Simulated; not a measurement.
# Calculations on RbCl and related structures

**1. Relaxation**

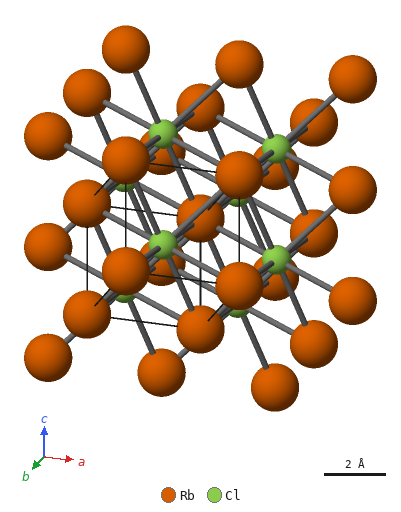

Starting structure of a crystal of RbCl (set up in Pm-3m). The picture is a ball-and-stick view of the cell of the calculation, repeated 2 × 2 × 2 with one cell outlined, seen from a free direction.

Method: DFT PBEsol, scalar-relativistic, plane waves, PAW.

Input file:
```yaml
crystal:
  lattice:
    - [3.93597051, 0.0, 0.0]
    - [0.0, 3.93597051, 0.0]
    - [0.0, 0.0, 3.93597051]
  atoms:
    - { symbol: Rb, position: [0.0, 0.0, 0.0] }
    - { symbol: Cl, position: [0.5, 0.5, 0.5] }
basis:
  ecutwfc: 420
kpoints:
  mp_grid: { grid: [6, 6, 6] }
hamiltonian:
  xc: pbesol
scf:
  occupations: { method: gaussian, width: 0.02 }
output:
  forces: true
  stress: true
  eigenvalues: true
relax:
  adjacent_minimum: "off"
  f_tol: 0.005
  max_steps: 80
  cell: { stress_tol: 0.05 }
```

Launched with:
```bash
dft run input.yaml --threads 4 --pin off --max-ram 9216MiB --backend cpu --events-out ev --progress --plain --runs-dir out
```

Question: What does the optimiser find from here?

Answer: After 2 accepted moves (3 points after the start) the energy has fallen by 2.5 meV per atom. All forces vanish by symmetry, so only the cell relaxes. Pressure: −0.68 GPa at the start and 0.03 GPa at the end. The SCF was repeated once at an unchanged geometry on a basis and grid sized afresh for the cell, which shifted the energy by less than 0.05 meV per atom at most. No atom moves by more than 0.005 Å relative to the cell. Cell: a = b = c 3.936 → 3.885 Å (−1.3 %). Volume −3.8 %. Near-neighbour distances that change, for instance: Rb1–Cl2 3.409 → 3.364 Å. The space group stays Pm-3m (No. 221). Cost: 2.4 s on 4 threads of Arm Neoverse N1, on a shared host, peak memory 0.31 GiB.

After the run, drawn alike:

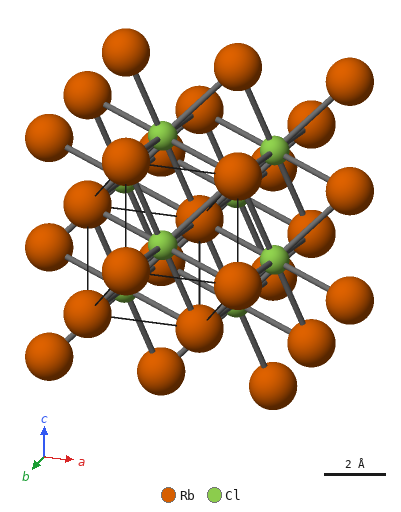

**2. Relaxation**

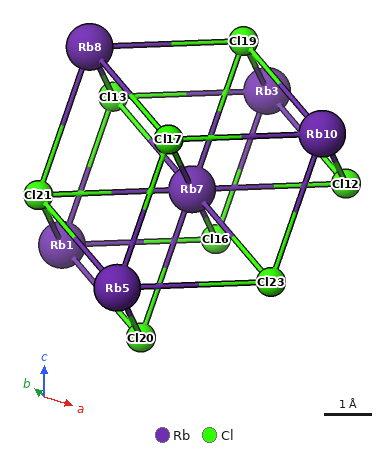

Starting structure of a defect cell of composition Rb$_{11}$Cl$_{12}$. A ball-and-stick model of the atoms within 4.2 Å of the atom that moves most (axes of the conventional cell (2 times the calculation's cell)), seen slightly off an axis. Lengths and directions refer to the drawn axes.

Case: Rb vacancy, atoms relaxed.

Method: DFT PBEsol, scalar-relativistic, plane waves, PAW.

Input
```yaml
crystal:
  lattice:
    - [3.8848680441, 3.8848680441, -7.7697360881]
    - [7.7697360881, -3.8848680441, -3.8848680441]
    - [-3.8848680441, -3.8848680441, -7.7697360881]
  atoms:
    - { symbol: Rb, position: [0.75, 1.0, 0.75] }
    - { symbol: Rb, position: [0.5, 1.0, 0.5] }
    - { symbol: Rb, position: [0.25, 1.0, 0.25] }
    - { symbol: Rb, position: [0.0, 1.0, 1.0] }
    - { symbol: Rb, position: [0.4166666667, 0.6666666667, 0.75] }
    - { symbol: Rb, position: [0.1666666667, 0.6666666667, 0.5] }
    - { symbol: Rb, position: [0.8333333333, 0.3333333333, 0.5] }
    - { symbol: Rb, position: [0.5833333333, 0.3333333333, 0.25] }
    - { symbol: Rb, position: [0.3333333333, 0.3333333333, 0.0] }
    - { symbol: Rb, position: [0.9166666667, 0.6666666667, 0.25] }
    - { symbol: Rb, position: [0.6666666667, 0.6666666667, 0.0] }
    - { symbol: Cl, position: [0.2083333333, 0.3333333333, 0.375] }
    - { symbol: Cl, position: [0.875, 0.0, 0.375] }
    - { symbol: Cl, position: [0.625, 0.0, 0.125] }
    - { symbol: Cl, position: [0.375, 0.0, 0.875] }
    - { symbol: Cl, position: [0.125, 0.0, 0.625] }
    - { symbol: Cl, position: [0.5416666667, 0.6666666667, 0.375] }
    - { symbol: Cl, position: [0.2916666667, 0.6666666667, 0.125] }
    - { symbol: Cl, position: [0.9583333333, 0.3333333333, 0.125] }
    - { symbol: Cl, position: [0.7083333333, 0.3333333333, 0.875] }
    - { symbol: Cl, position: [0.4583333333, 0.3333333333, 0.625] }
    - { symbol: Cl, position: [0.0416666667, 0.6666666667, 0.875] }
    - { symbol: Cl, position: [0.7916666667, 0.6666666667, 0.625] }
basis:
  ecutwfc: 420
kpoints:
  mp_grid: { grid: [4, 4, 2] }
hamiltonian:
  xc: pbesol
scf:
  occupations: { method: gaussian, width: 0.05 }
output:
  forces: true
  stress: true
  eigenvalues: true
  write_density: true
  write_potential: true
  elf: true
  volumetric_format: npy
relax:
  adjacent_minimum: "off"
  f_tol: 0.02
  max_steps: 50
```

Command:
```bash
dft run input.yaml --threads 4 --pin off --max-ram 9216MiB --backend cpu --events-out ev --progress --plain --runs-dir out
```

Question: Predict the outcome.

Answer: The energy falls by 0.332 eV per cell of the calculation in 2 accepted moves (3 points after the start). The largest force component goes from 0.28 to 0.011 eV/Å. 1 step only repeated the SCF at the same geometry. The largest moves, 0.28 Å, are those of Rb7 and Rb9. Rb7 goes along [1 0 −1]. Largest moves by element: Rb 0.28 Å, Cl 0.17 Å. The cell stays as it was. Near-neighbour distances that change, for instance: Rb7–Cl13 3.364 → 3.535 Å, Rb7–Cl12 3.364 → 3.271 Å, Rb7–Cl16 3.364 → 3.283 Å, Rb7–Cl20 3.364 → 3.304 Å. The run took 3 min on 4 threads of Arm Neoverse N1, with other jobs on the host, peak memory 2.2 GiB.

The end point in the same view:

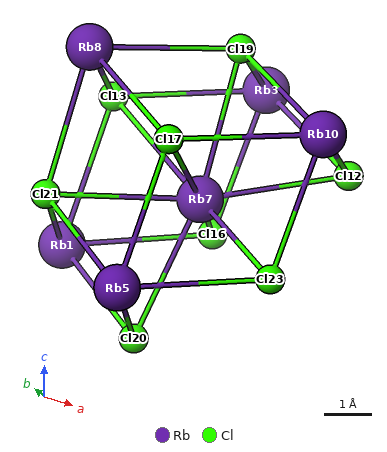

Limits of the set-up: the cell has an odd number of electrons but was run without spin polarisation.

**3. Path**

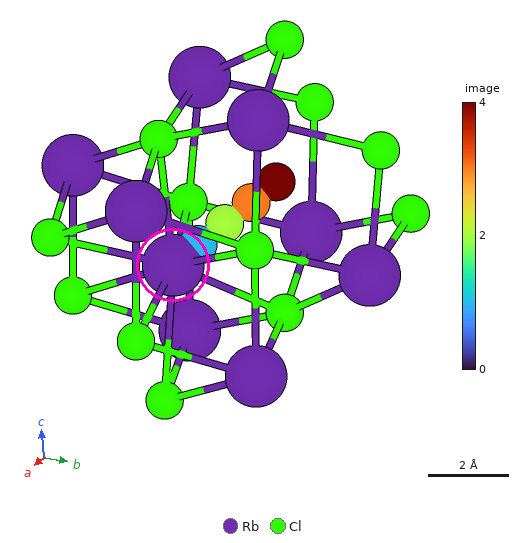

NEB run on a defect cell of composition Rb$_{11}$Cl$_{12}$ with a Rb vacancy (23 atoms in the cell). Images are numbered from 0 (start) to 4 (end). The start is drawn whole; smaller spheres mark the moving atoms (Rb) in the later images, joined by lines and coloured by the number of the image. A ball-and-stick model of the atoms within 5.3 Å of the middle of the path, seen slightly off an axis. The moving atom is ringed, with any periodic copies. Bonds to atoms that aren't drawn are left out.

Computed with DFT PBEsol, scalar-relativistic, plane waves, PAW. Settings: plane-wave cutoff 420 eV; k-point mesh 4 × 4 × 2; Gaussian smearing 0.05 eV; 3 movable images; climbing image; force threshold 0.05 eV/Å; iteration limit 60.

### Describe the path and its energy.

It is a vacancy jump: a nearby atom moves into the empty site and leaves its own site empty. A Rb atom travels furthest, 3.36 Å from end to end, roughly along [−3 2 2], on a straight line. At the highest image its nearest neighbour (Cl) is 3.03 Å away, against 3.27 Å at the start, and the surrounding atoms stand up to 0.15 Å off the mean of their end positions. The barrier is about 0.35 eV in both directions, with image 2 at the top; the ends have the same energy. The band is converged.

Limits of the set-up: the cell has an odd number of electrons but was run without spin polarisation.
